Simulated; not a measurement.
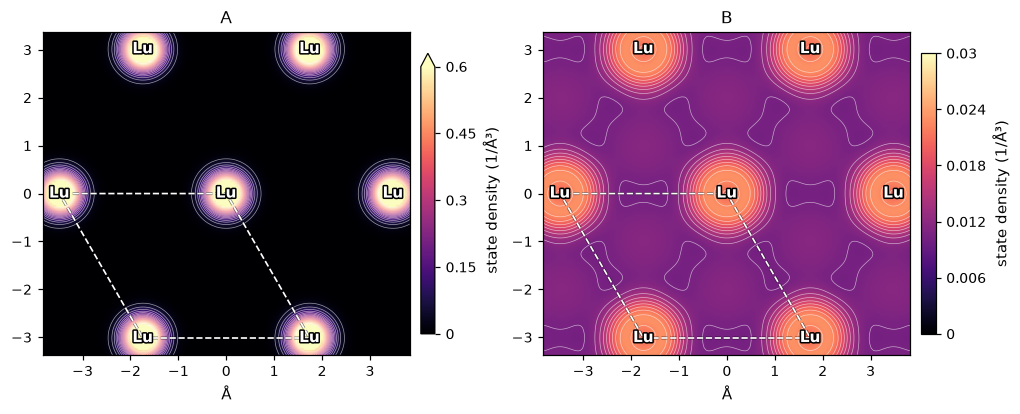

Lu: densities of the states in two energy windows, on the (001) plane of the conventional cell.

Space group R-3m; spin-polarised. The cell comes from a database of computed structures, not from a measurement.

Theory: DFT PBE, scalar-relativistic, plane waves, PAW.

The plotted fields are those of the smooth pseudo-waves, so they aren't physical inside the PAW spheres.

**The windows, about the Fermi level, are −6.0 to −4.0 eV and −0.25 to +0.25 eV. Which panel shows which?**

Panel A: −6.0 to −4.0 eV, the lower third of the occupied valence band, mainly Lu 4f (over 95 %).
Panel B: −0.25 to +0.25 eV, the states at the Fermi level, mainly Lu 5d (95 %).
The characters are Löwdin shares on a minimal set of atomic orbitals.

The run took 7.5 min on 2 threads of Arm Neoverse N1, with other jobs on the host, peak memory 1.9 GiB.
